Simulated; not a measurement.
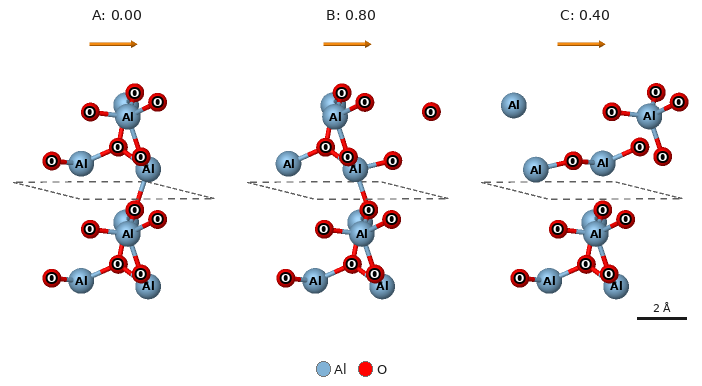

A scan of a crystal of Al2O3 (Cmc2_1): the crystal above a cut along the (0 0 1) plane of the conventional cell (between a plane of O below and one of Al/O above, 1.70 Å apart) is slid rigidly by fractions of an in-plane lattice vector 5.56 Å long (a generalised stacking fault). One cut stands in each cell, which starts 9.9 Å high; nothing is relaxed, and the dashed outline marks the cut, the arrow on top the direction of slip. Style: ball-and-stick. Shown: the layers on both sides of the cut, from the side, nearly along the cut plane.

These are results of DFT r2SCAN, scalar-relativistic, plane waves, PAW, not measurements. Settings: plane-wave cutoff 500 eV; k-point mesh 5 × 5 × 3; occupations gaussian; smearing width 0.05 eV; no spin polarisation. Energies (free energies at the smearing named) are counted from the relaxed crystal.

**Order these geometries by energy, lowest first.**

Lowest first: A (the slip 0.00, 0 mJ/m²), B (the slip 0.80, 1435 mJ/m²), C (the slip 0.40, 3081 mJ/m²). Over the whole scan: the curve starts and ends at zero, since a full lattice vector restores the crystal. Its highest computed point is 3174 mJ/m² at slip 0.60. The points are too sparse to place its extrema closely. Relaxation across the fault would lower the values.

Run times: 7 of the runs behind this (r2SCAN single point; inputs of 20 atoms) took 43 to 68 s of wall time each (median 67 s), on 2 threads of Arm Neoverse V1. Launch command: `dft run input.yaml --threads 2 --pin off --max-ram 5120MiB --backend cpu --events-out ev --progress --plain --runs-dir out`. The hosts were shared with other jobs. The program was a development build.
